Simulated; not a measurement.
## Geometry relaxation, with input and output: WSi6 (part 2 of 3)

The same run, continued: WSi6 (slab, 7 atoms in the cell); DFT PBEsol, scalar-relativistic, plane waves, PAW, spin-polarised; cutoff 420 eV, 8×8×1 k-mesh, Gaussian smearing of 0.05 eV, collinear spins. The structure derives from an entry of the Crystallography Open Database. The input holds or restrains some coordinates. It belongs to a series of runs on one base structure; here: W over the place (0/6, 1/6) of the surface cell, its height relaxed.

Geometry of the input (Å; fractional positions):
```
3.8417  0.0000  0.0000
0.0000  3.8417  0.0000
0.0000  0.0000  25.7913
Si 0.0000  0.5000  0.3296
Si 0.0000  0.0000  0.3822
Si 0.5000  0.0000  0.4349
Si 0.5000  0.5000  0.4873
Si 0.0000  0.5000  0.5400
Si 0.0000  0.0000  0.5916
W  0.0000  0.1667  0.6948
```

## Output, continued
```
SCF iter   1: F=—  HF=-13975.639565 eV  |F-HF|=—  |Δ(HF+E_count)|=         —  Δρ=1.06e-2 (↑1.06e-2 ↓9.68e-3)  dr2=2.04e-1  dr2_m=3.35e-1  M=3.551 μB ∫|m|=3.818 μB  β_m=1.00  ethr=6.68e-4  p=0.135 e·Å  D=6.43e-2 V/Å  ΔV_dip=-1.66 eV  dr2_dipole=3.96e-2  V_vac-E_F(+/−)=3.81/5.47 eV  ⟨swp⟩=1.1  Hψ=6097  notcnv=0  defer=132
efield: sawtooth ramp at fractional position 0.9922 (handed on by an earlier solve), width 0.0400; the density the first Hamiltonian is built on has a dipole p = 0.135 e·Å; the dipole correction subtracts the counter field D = 6.43e-2 V/Å, which shifts the + side's vacuum level by -1.66 eV against the − side's; the planar-averaged density in the ramp window peaks in size at 1.0e-6 e/Å³
preconditioner: auto → LDOS  [metal: Δε(μ)=0.020 eV  Ē_g=6.165 eV  σ=0.050 eV  W_gap=0.22  n_scr=42 (ndim 8)  ℏωp=10.4 eV  f_vac=0.492  D(μ)=4.12/eV (n_scr^D=10)]
spin=Collinear: LDOS preconditioning applied to the charge; magnetization (m = ρ↑ − ρ↓) channel mixes plain (no charge-response kernel on spin).
SCF iter   2: F=—  HF=-13975.845403 eV  |F-HF|=—  |Δ(HF+E_count)|=   2.06e-1  Δρ=2.24e-3 (↑2.24e-3 ↓1.59e-3)  dr2=6.32e-2  dr2_m=2.83e-3  M=3.479 μB ∫|m|=3.735 μB  β_m=0.32  ethr=5.38e-4  p=0.141 e·Å  D=6.72e-2 V/Å  ΔV_dip=-1.73 eV  dr2_dipole=1.01e-2  V_vac-E_F(+/−)=3.75/5.48 eV  ⟨swp⟩=2.9  Hψ=2758  notcnv=0  defer=143
density mixer auto → msr1: a metal under ldos (density of states about μ 1.12 of a free-electron gas's, 42 screened modes)
SCF iter   3: F=—  HF=-13975.843137 eV  |F-HF|=—  |Δ(HF+E_count)|=   2.27e-3  Δρ=1.34e-3 (↑1.09e-3 ↓1.34e-3)  dr2=1.62e-2  dr2_m=1.97e-3  M=3.486 μB ∫|m|=3.744 μB  β_m=0.54  ethr=1.66e-4  p=0.142 e·Å  D=6.76e-2 V/Å  ΔV_dip=-1.74 eV  dr2_dipole=2.02e-3  V_vac-E_F(+/−)=3.74/5.49 eV  ⟨swp⟩=2.1  Hψ=1739  notcnv=0  defer=144
SCF iter   4: F=—  HF=-13975.848434 eV  |F-HF|=—  |Δ(HF+E_count)|=   5.30e-3  Δρ=3.07e-4 (↑2.63e-4 ↓3.07e-4)  dr2=1.83e-3  dr2_m=1.59e-4  M=3.511 μB ∫|m|=3.783 μB  β_m=0.73  ethr=4.25e-5  p=0.138 e·Å  D=6.57e-2 V/Å  ΔV_dip=-1.70 eV  dr2_dipole=5.42e-4  V_vac-E_F(+/−)=3.79/5.49 eV  ⟨swp⟩=2.1  Hψ=2108  notcnv=0  defer=144
SCF iter   5: F=—  HF=-13975.849221 eV  |F-HF|=—  |Δ(HF+E_count)|=   7.87e-4  Δρ=1.07e-4 (↑1.07e-4 ↓9.73e-5)  dr2=5.97e-5  dr2_m=2.93e-5  M=3.517 μB ∫|m|=3.793 μB  β_m=0.82  ethr=4.82e-6  p=0.136 e·Å  D=6.47e-2 V/Å  ΔV_dip=-1.67 eV  dr2_dipole=7.96e-8  V_vac-E_F(+/−)=3.82/5.49 eV  ⟨swp⟩=2.1  Hψ=1803  notcnv=0  defer=144
SCF iter   6: F=-13975.849293 eV  HF=-13975.849286 eV  |F-HF|=7.31e-6  |Δ(HF+E_count)|=   6.43e-5  Δρ=3.79e-5 (↑3.39e-5 ↓3.79e-5)  dr2=1.10e-5  dr2_m=3.30e-6  M=3.518 μB ∫|m|=3.796 μB  ethr=1.57e-7  p=0.136 e·Å  D=6.45e-2 V/Å  ΔV_dip=-1.66 eV  dr2_dipole=6.87e-7  V_vac-E_F(+/−)=3.83/5.49 eV  ⟨swp⟩=18.8  Hψ=14726  notcnv=0
SCF 3 converged in 6 iterations: F = -13975.849293 eV  dr2 = 1.10e-5
relax step   3: F+E_penalty+E_count = -13975.84929299 eV  Δ(F+E_penalty+E_count) = -2.039e-1 eV  max|allowed force component| = 2.758e-1 eV/Å  Δτ_max = 0.1943 Å  (6 SCF iters, dr2 threshold 1.00e-4 eV, accepted)
SCF iter   1: F=—  HF=-13975.846407 eV  |F-HF|=—  |Δ(HF+E_count)|=         —  Δρ=1.98e-3 (↑1.98e-3 ↓1.73e-3)  dr2=8.22e-3  dr2_m=1.10e-2  M=3.479 μB ∫|m|=3.741 μB  β_m=1.00  ethr=1.65e-4  p=0.136 e·Å  D=6.45e-2 V/Å  ΔV_dip=-1.66 eV  dr2_dipole=2.15e-3  V_vac-E_F(+/−)=3.82/5.49 eV  ⟨swp⟩=3.4  Hψ=3421  notcnv=0  defer=148
efield: sawtooth ramp at fractional position 0.9922 (handed on by an earlier solve), width 0.0400; the density the first Hamiltonian is built on has a dipole p = 0.136 e·Å; the dipole correction subtracts the counter field D = 6.45e-2 V/Å, which shifts the + side's vacuum level by -1.66 eV against the − side's; the planar-averaged density in the ramp window peaks in size at 1.0e-6 e/Å³
preconditioner: auto → LDOS  [metal: Δε(μ)=0.011 eV  Ē_g=6.136 eV  σ=0.050 eV  W_gap=0.12  n_scr=34 (ndim 8)  ℏωp=10.4 eV  f_vac=0.492  D(μ)=4.11/eV (n_scr^D=10)]
spin=Collinear: LDOS preconditioning applied to the charge; magnetization (m = ρ↑ − ρ↓) channel mixes plain (no charge-response kernel on spin).
SCF iter   2: F=—  HF=-13975.852429 eV  |F-HF|=—  |Δ(HF+E_count)|=   6.02e-3  Δρ=4.55e-4 (↑4.55e-4 ↓3.33e-4)  dr2=2.79e-3  dr2_m=1.05e-4  M=3.465 μB ∫|m|=3.725 μB  β_m=0.32  ethr=2.16e-5  p=0.136 e·Å  D=6.48e-2 V/Å  ΔV_dip=-1.67 eV  dr2_dipole=3.30e-4  V_vac-E_F(+/−)=3.82/5.49 eV  ⟨swp⟩=2.2  Hψ=2751  notcnv=0  defer=146
density mixer auto → msr1: a metal under ldos (density of states about μ 1.11 of a free-electron gas's, 42 screened modes)
SCF iter   3: F=—  HF=-13975.852320 eV  |F-HF|=—  |Δ(HF+E_count)|=   1.09e-4  Δρ=2.78e-4 (↑2.28e-4 ↓2.78e-4)  dr2=8.07e-4  dr2_m=8.41e-5  M=3.467 μB ∫|m|=3.727 μB  β_m=0.54  ethr=7.34e-6  p=0.136 e·Å  D=6.48e-2 V/Å  ΔV_dip=-1.67 eV  dr2_dipole=8.95e-5  V_vac-E_F(+/−)=3.82/5.49 eV  ⟨swp⟩=1.6  Hψ=1485  notcnv=0  defer=146
SCF iter   4: F=—  HF=-13975.852521 eV  |F-HF|=—  |Δ(HF+E_count)|=   2.01e-4  Δρ=6.56e-5 (↑5.83e-5 ↓6.56e-5)  dr2=3.50e-5  dr2_m=8.65e-6  M=3.475 μB ∫|m|=3.737 μB  β_m=0.71  ethr=2.12e-6  p=0.135 e·Å  D=6.44e-2 V/Å  ΔV_dip=-1.66 eV  dr2_dipole=3.81e-6  V_vac-E_F(+/−)=3.83/5.49 eV  ⟨swp⟩=2.3  Hψ=2003  notcnv=0  defer=146
SCF iter   5: F=—  HF=-13975.852559 eV  |F-HF|=—  |Δ(HF+E_count)|=   3.81e-5  Δρ=2.62e-5 (↑1.82e-5 ↓2.62e-5)  dr2=9.78e-6  dr2_m=1.22e-6  M=3.477 μB ∫|m|=3.740 μB  β_m=0.79  ethr=9.22e-8  p=0.135 e·Å  D=6.42e-2 V/Å  ΔV_dip=-1.66 eV  dr2_dipole=2.93e-6  V_vac-E_F(+/−)=3.83/5.49 eV  ⟨swp⟩=2.2  Hψ=2106  notcnv=0  defer=146
SCF iter   6: F=—  HF=-13975.852565 eV  |F-HF|=—  |Δ(HF+E_count)|=   5.42e-6  Δρ=8.75e-6 (↑8.75e-6 ↓8.09e-6)  dr2=3.68e-7  dr2_m=1.93e-7  M=3.479 μB ∫|m|=3.742 μB  β_m=0.81  ethr=2.57e-8  p=0.135 e·Å  D=6.41e-2 V/Å  ΔV_dip=-1.65 eV  dr2_dipole=3.97e-8  V_vac-E_F(+/−)=3.84/5.49 eV  ⟨swp⟩=2.1  Hψ=2048  notcnv=0  defer=146
SCF iter   7: F=-13975.852563 eV  HF=-13975.852565 eV  |F-HF|=2.01e-6  |Δ(HF+E_count)|=   6.50e-7  Δρ=5.07e-6 (↑5.07e-6 ↓5.04e-6)  dr2=1.51e-6  dr2_m=5.87e-8  M=3.480 μB ∫|m|=3.743 μB  ethr=9.69e-10  p=0.135 e·Å  D=6.41e-2 V/Å  ΔV_dip=-1.65 eV  dr2_dipole=7.72e-7  V_vac-E_F(+/−)=3.84/5.49 eV  ⟨swp⟩=15.6  Hψ=12442  notcnv=0
SCF 4 converged in 7 iterations: F = -13975.852563 eV  dr2 = 1.51e-6
relax step   4: F+E_penalty+E_count = -13975.85256335 eV  Δ(F+E_penalty+E_count) = -3.270e-3 eV  max|allowed force component| = 9.423e-2 eV/Å  Δτ_max = 0.0341 Å  (7 SCF iters, dr2 threshold 4.75e-6 eV, accepted)
SCF iter   1: F=—  HF=-13975.852873 eV  |F-HF|=—  |Δ(HF+E_count)|=         —  Δρ=4.76e-4 (↑4.76e-4 ↓4.13e-4)  dr2=5.40e-4  dr2_m=6.28e-4  M=3.489 μB ∫|m|=3.756 μB  β_m=1.00  ethr=1.22e-5  p=0.135 e·Å  D=6.41e-2 V/Å  ΔV_dip=-1.65 eV  dr2_dipole=5.43e-5  V_vac-E_F(+/−)=3.84/5.49 eV  ⟨swp⟩=2.3  Hψ=3104  notcnv=0  defer=104
efield: sawtooth ramp at fractional position 0.9922 (handed on by an earlier solve), width 0.0400; the density the first Hamiltonian is built on has a dipole p = 0.135 e·Å; the dipole correction subtracts the counter field D = 6.41e-2 V/Å, which shifts the + side's vacuum level by -1.65 eV against the − side's; the planar-averaged density in the ramp window peaks in size at 9.1e-7 e/Å³
preconditioner: auto → LDOS  [metal: Δε(μ)=0.017 eV  Ē_g=6.124 eV  σ=0.050 eV  W_gap=0.19  n_scr=34 (ndim 8)  ℏωp=10.4 eV  f_vac=0.492  D(μ)=3.81/eV (n_scr^D=10)]
spin=Collinear: LDOS preconditioning applied to the charge; magnetization (m = ρ↑ − ρ↓) channel mixes plain (no charge-response kernel on spin).
SCF iter   2: F=—  HF=-13975.853000 eV  |F-HF|=—  |Δ(HF+E_count)|=   1.28e-4  Δρ=1.19e-4 (↑1.19e-4 ↓8.50e-5)  dr2=2.21e-4  dr2_m=7.28e-6  M=3.494 μB ∫|m|=3.761 μB  β_m=0.32  ethr=1.42e-6  p=0.135 e·Å  D=6.40e-2 V/Å  ΔV_dip=-1.65 eV  dr2_dipole=1.23e-5  V_vac-E_F(+/−)=3.84/5.49 eV  ⟨swp⟩=2.4  Hψ=2561  notcnv=0  defer=104
density mixer auto → msr1: a metal under ldos (density of states about μ 1.10 of a free-electron gas's, 42 screened modes)
SCF iter   3: F=—  HF=-13975.852936 eV  |F-HF|=—  |Δ(HF+E_count)|=         —  Δρ=7.06e-5 (↑5.88e-5 ↓7.06e-5)  dr2=4.19e-5  dr2_m=6.13e-6  M=3.493 μB ∫|m|=3.761 μB  β_m=0.32  ethr=5.81e-7  p=0.135 e·Å  D=6.40e-2 V/Å  ΔV_dip=-1.65 eV  dr2_dipole=3.82e-6  V_vac-E_F(+/−)=3.84/5.49 eV  ⟨swp⟩=1.3  Hψ=1419  notcnv=0  defer=104
SCF iter   4: F=—  HF=-13975.852940 eV  |F-HF|=—  |Δ(HF+E_count)|=   4.18e-6  Δρ=4.65e-5 (↑3.67e-5 ↓4.65e-5)  dr2=1.88e-5  dr2_m=2.72e-6  M=3.493 μB ∫|m|=3.760 μB  β_m=0.55  ethr=1.10e-7  p=0.135 e·Å  D=6.40e-2 V/Å  ΔV_dip=-1.65 eV  dr2_dipole=2.85e-6  V_vac-E_F(+/−)=3.84/5.49 eV  ⟨swp⟩=1.4  Hψ=1425  notcnv=0  defer=104
SCF iter   5: F=—  HF=-13975.852950 eV  |F-HF|=—  |Δ(HF+E_count)|=   9.46e-6  Δρ=1.21e-5 (↑1.05e-5 ↓1.21e-5)  dr2=1.59e-6  dr2_m=3.27e-7  M=3.491 μB ∫|m|=3.759 μB  β_m=0.68  ethr=4.96e-8  p=0.135 e·Å  D=6.41e-2 V/Å  ΔV_dip=-1.65 eV  dr2_dipole=5.72e-7  V_vac-E_F(+/−)=3.84/5.49 eV  ⟨swp⟩=2.3  Hψ=2052  notcnv=0  defer=104
SCF iter   6: F=—  HF=-13975.852951 eV  |F-HF|=—  |Δ(HF+E_count)|=   1.29e-6  Δρ=5.67e-6 (↑4.63e-6 ↓5.67e-6)  dr2=3.59e-6  dr2_m=1.38e-8  M=3.491 μB ∫|m|=3.759 μB  β_m=0.67  ethr=4.19e-9  p=0.135 e·Å  D=6.41e-2 V/Å  ΔV_dip=-1.65 eV  dr2_dipole=1.63e-6  V_vac-E_F(+/−)=3.84/5.49 eV  ⟨swp⟩=2.3  Hψ=2078  notcnv=0  defer=104
SCF iter   7: F=-13975.852951 eV  HF=-13975.852951 eV  |F-HF|=5.79e-7  |Δ(HF+E_count)|=   5.64e-8  Δρ=1.40e-6 (↑1.22e-6 ↓1.40e-6)  dr2=3.81e-7  dr2_m=2.22e-9  M=3.491 μB ∫|m|=3.758 μB  ethr=1.46e-9  p=0.135 e·Å  D=6.41e-2 V/Å  ΔV_dip=-1.65 eV  dr2_dipole=2.36e-7  V_vac-E_F(+/−)=3.83/5.49 eV  ⟨swp⟩=14.9  Hψ=11299  notcnv=0
SCF 5 converged in 7 iterations: F = -13975.852951 eV  dr2 = 3.81e-7
relax step   5: F+E_penalty+E_count = -13975.85295062 eV  Δ(F+E_penalty+E_count) = -3.873e-4 eV  max|allowed force component| = 1.729e-3 eV/Å  Δτ_max = 0.0081 Å  (7 SCF iters, dr2 threshold 5.55e-7 eV, accepted)
iter 1 solved again at ethr=1.31e-10 eV; its pass at ethr=3.10e-3 eV (dr2=4.97e-8 eV) is discarded
SCF iter   1: F=—  HF=-13975.852951 eV  |F-HF|=—  |Δ(HF+E_count)|=         —  Δρ=1.37e-6 (↑1.37e-6 ↓1.36e-6)  dr2=4.96e-8  dr2_m=4.74e-9  M=3.491 μB ∫|m|=3.758 μB  β_m=1.00  ethr=1.31e-10  p=0.135 e·Å  D=6.41e-2 V/Å  ΔV_dip=-1.65 eV  dr2_dipole=3.25e-8  V_vac-E_F(+/−)=3.83/5.49 eV  ⟨swp⟩=1.0  Hψ=4000  notcnv=0
efield: sawtooth ramp at fractional position 0.9922 (handed on by an earlier solve), width 0.0400; the density the first Hamiltonian is built on has a dipole p = 0.135 e·Å; the dipole correction subtracts the counter field D = 6.41e-2 V/Å, which shifts the + side's vacuum level by -1.65 eV against the − side's; the planar-averaged density in the ramp window peaks in size at 9.0e-7 e/Å³
preconditioner: auto → LDOS  [metal: Δε(μ)=0.016 eV  Ē_g=6.126 eV  σ=0.050 eV  W_gap=0.18  n_scr=34 (ndim 8)  ℏωp=10.4 eV  f_vac=0.492  D(μ)=3.85/eV (n_scr^D=10)]
spin=Collinear: LDOS preconditioning applied to the charge; magnetization (m = ρ↑ − ρ↓) channel mixes plain (no charge-response kernel on spin).
SCF iter   2: F=—  HF=-13975.852951 eV  |F-HF|=—  |Δ(HF+E_count)|=   2.47e-8  Δρ=7.68e-7 (↑7.21e-7 ↓7.68e-7)  dr2=1.45e-7  dr2_m=5.03e-10  M=3.491 μB ∫|m|=3.758 μB  β_m=0.55  ethr=1.31e-10  p=0.135 e·Å  D=6.41e-2 V/Å  ΔV_dip=-1.65 eV  dr2_dipole=9.42e-8  V_vac-E_F(+/−)=3.83/5.49 eV  ⟨swp⟩=1.3  Hψ=1427  notcnv=0
density mixer auto → msr1: a metal under ldos (density of states about μ 1.10 of a free-electron gas's, 42 screened modes)
SCF iter   3: F=-13975.852951 eV  HF=-13975.852951 eV  |F-HF|=3.15e-9  |Δ(HF+E_count)|=   7.33e-9  Δρ=6.88e-7 (↑6.08e-7 ↓6.88e-7)  dr2=7.94e-10  dr2_m=1.36e-9  M=3.490 μB ∫|m|=3.758 μB  ethr=1.31e-10  p=0.135 e·Å  D=6.41e-2 V/Å  ΔV_dip=-1.65 eV  dr2_dipole=6.39e-11  V_vac-E_F(+/−)=3.83/5.49 eV  ⟨swp⟩=7.3  Hψ=8464  notcnv=0
SCF 6 converged in 3 iterations: F = -13975.852951 eV  dr2 = 7.94e-10
relax step   6: F+E_penalty+E_count = -13975.85295123 eV  Δ(F+E_penalty+E_count) = -6.077e-7 eV  max|allowed force component| = 1.652e-3 eV/Å  Δτ_max = 0.0000 Å  (3 SCF iters, accepted)
```

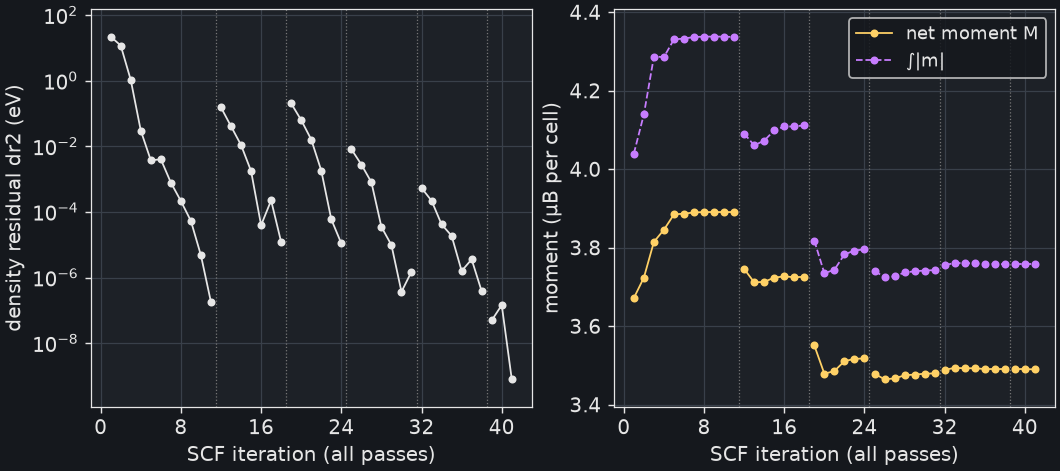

Convergence of the self-consistent field: density residual dr2 and magnetic moment against the SCF iteration. The dotted lines part the SCF passes of the relaxation: geometry steps, rejected trials and re-solves on a re-selected basis. The 6 passes take 3 to 11 iterations each, 41 in all. The net moment goes from 3.7 to 3.5 μB per cell.

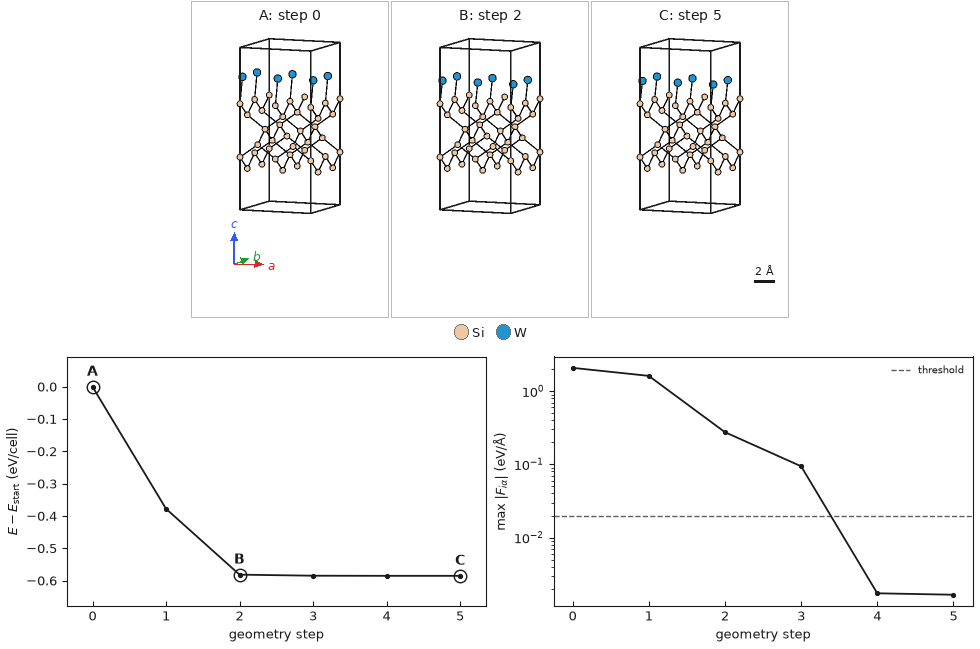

Frames of the restrained relaxation (ball-and-stick view of the 2 × 2 repeat of the cell, with the vacuum cut short, seen slightly off an axis) above the curves, on which the letters mark them (the first geometry is step 0 here and step 1 in the log).

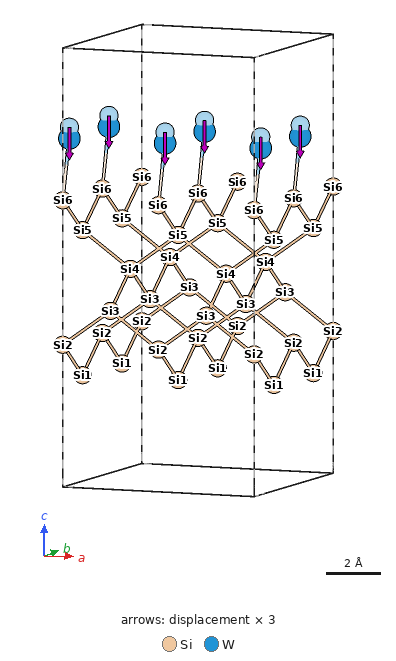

Start (faint) and end (solid) with the displacements as pink arrows, magnified 3 times (ball-and-stick view of the 2 × 2 repeat of the cell, with the vacuum cut short, seen slightly off an axis). The atom that moves furthest is W7 (0.42 Å). Si stays in place. The cell stays as it was. Distances before and after: Si6–W7 2.736 → 2.331 Å. Among the angles that change: Si5–Si6–W7 138.3° → 140.7°, Si5–Si6–W7 111.2° → 108.8°. After 5 geometry steps the energy has fallen by 0.585 eV per cell of the calculation. The largest force component left free by the constraints goes from 2.1 to 0.0017 eV/Å. (Atoms are counted from 1 in the order of the input.)

Timing: the PBEsol relaxation behind this (7 atoms in its input) took 13 min of wall time on one thread of Intel Xeon at 2.5 GHz (Skylake/Cascade Lake), with a peak memory of 0.83 GiB. The command was `dft run input.yaml --threads 1 --pin off --max-ram 2560MiB --backend cpu --events-out ev --progress --plain --runs-dir out`. The host was shared with other jobs. The program was a development build.
